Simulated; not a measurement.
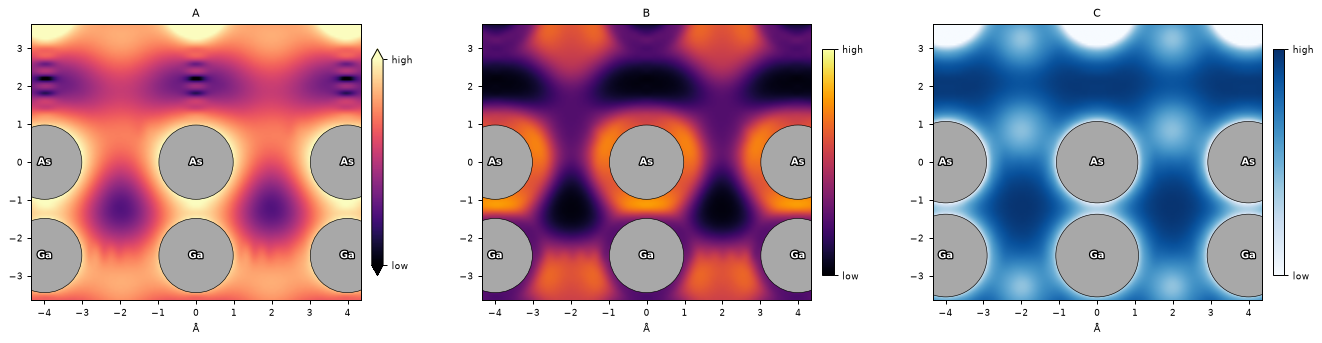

GaAs: 3 fields on the (010) plane of the conventional cell, with unlabelled colour scales. Grey discs cover the atomic cores.

Space group P6₃mc; a cell that goes back to a database of computed crystals (as listed there, or changed since), not necessarily the ambient phase.

Method: Kohn-Sham DFT of a periodic cell, PBEsol, spin-orbit coupling, built-in PAW.

```
As Ga
1.0
     3.99359    0.00000    0.00000
    -1.99680    3.45855    0.00000
     0.00000    0.00000    6.58611
As Ga
2 2
Direct
  0.66667 0.33333 0.87402
  0.33333 0.66667 0.37402
  0.66667 0.33333 0.49998
  0.33333 0.66667 0.99998
```

Which field does each panel show? The fields are: electron localisation function, electrostatic potential energy of an electron and valence pseudo-density.

Answer. Panel A: valence pseudo-density. Panel B: electron localisation function. Panel C: electrostatic potential energy of an electron (low next to the atoms, rising into the space between them). From the grid: Ga–As (2.46 Å): ρ at the midpoint is about 0.5 e/Å³, with its minimum of 0.43 e/Å³ about 1.1 Å from Ga; the ELF peaks at about 0.80 between the atoms: localised, covalent bonding.

Run time: the PBEsol band structure with spin-orbit coupling behind this (4 atoms in its input) needed 1.9 min (wall time) on 2 threads of Arm Neoverse V1, with a peak memory of 1 GiB. Launch command: `dft run input.yaml --threads 2 --pin off --max-ram 5632MiB --backend cpu --events-out ev --progress --plain --runs-dir out`. The host was shared, and the program was a development build.
